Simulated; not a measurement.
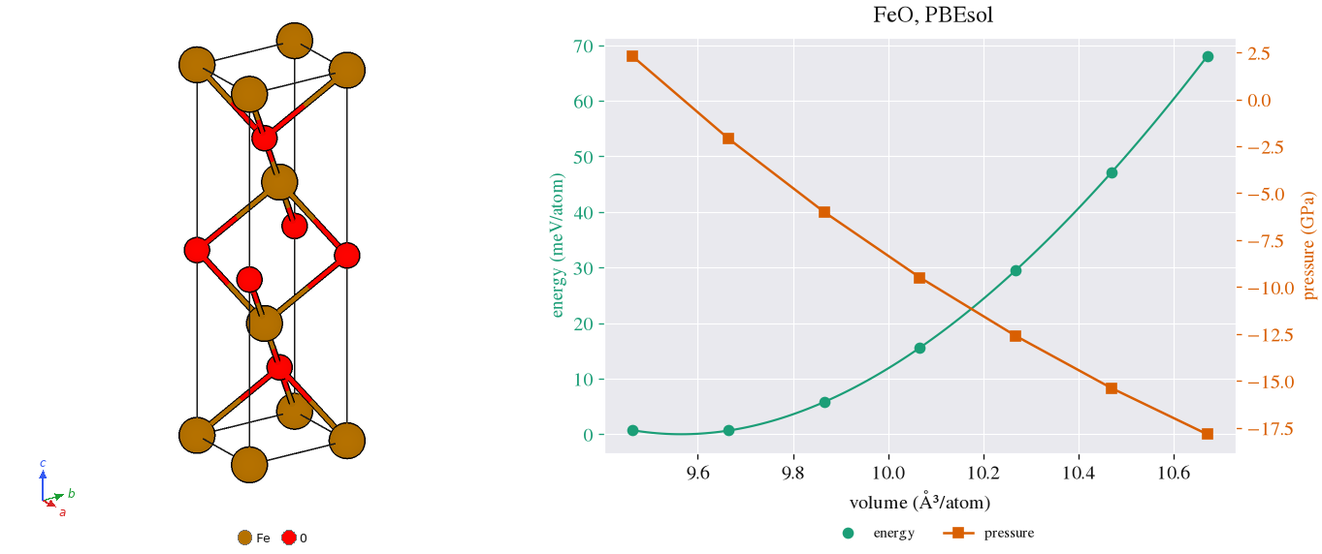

How it was computed, with an electronic-structure code: all-electron LAPW DFT, collinear spins; energies at scaled volumes of the given cell, shape and fractions fixed, counted from the fit's minimum, third-order Birch-Murnaghan fit. Level: PBEsol, collinear spin.

k mesh 11×11×11; occupations Fermi–Dirac; smearing width 0.05 eV; potentials all electron LAPW, scalar relativistic; program settings basis error eV/atom 0.0005.

Cell as given: a = 3.070 Å, b = 3.070 Å, c = 3.070 Å, α = 59.31°, β = 59.31°, γ = 59.31°; 2 atoms.

Figure. Energy and pressure against volume for FeO, space group R-3m (No. 166). The conventional cell is drawn beside the plot.

A third-order Birch–Murnaghan fit gives V0 = 9.56 Å³/atom, B0 = 208 GPa and B′ = 4.5. The energy is 0.73 meV/atom at volume 9.46 Å³/atom and 67.99 meV/atom at 10.67 Å³/atom; the lowest computed point is at volume 9.66 Å³/atom (0.65 meV/atom). The pressure falls from 2.29 GPa at volume 9.46 Å³/atom to −17.84 GPa at 10.67 Å³/atom, and changes sign near 9.57 Å³/atom.

Keep in mind: the atomic fractions, and in a volume scan the shape, are frozen while scaling, which makes layered, chain and framework solids too stiff.

A run of the PBEsol equation of state behind this (2 atoms in its input) took 3.4 min on 2 threads of Arm Neoverse V2. The host was shared with other jobs. The program was a development build.
